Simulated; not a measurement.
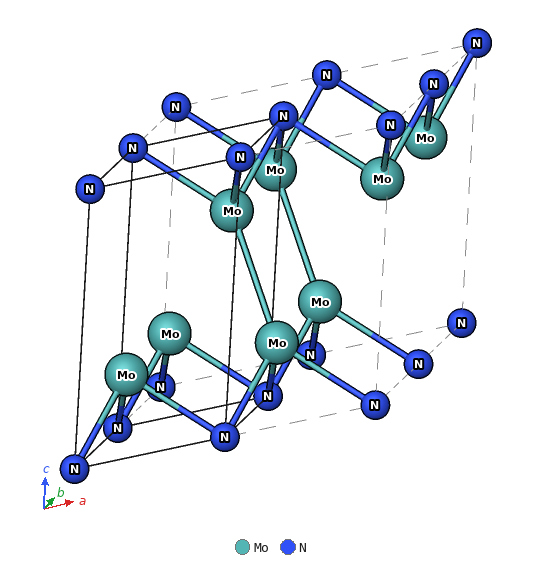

The figure gives a ball-and-stick picture of the atoms, viewed slightly off an axis. The picture spans 2×2×1 cells, one conventional unit cell being drawn with solid lines. Cell: a = 2.881 Å, b = 2.881 Å, c = 5.166 Å, α = 78.37°, β = 76.10°, γ = 60.00°.

Characterise what is shown.

- Composition: Mo₂N.
- It is primitive triclinic, space group P-1 (No. 2).
- The cell has 3 atoms, namely 2 Mo, 1 N.
- Within bonding distance, the neighbour counts come to Mo 4 and N 6. Some metal-metal contacts may not be counted.

It goes back to a structure listed in the Materials Project. Later steps of the study changed the cell or its atoms. It was set up as input for a calculation with the program.

The r2SCAN relaxation behind this was stopped at its time limit after 6.8 min of wall time on one thread of virtual AMD Turin (Zen 5). Shared host; development build.
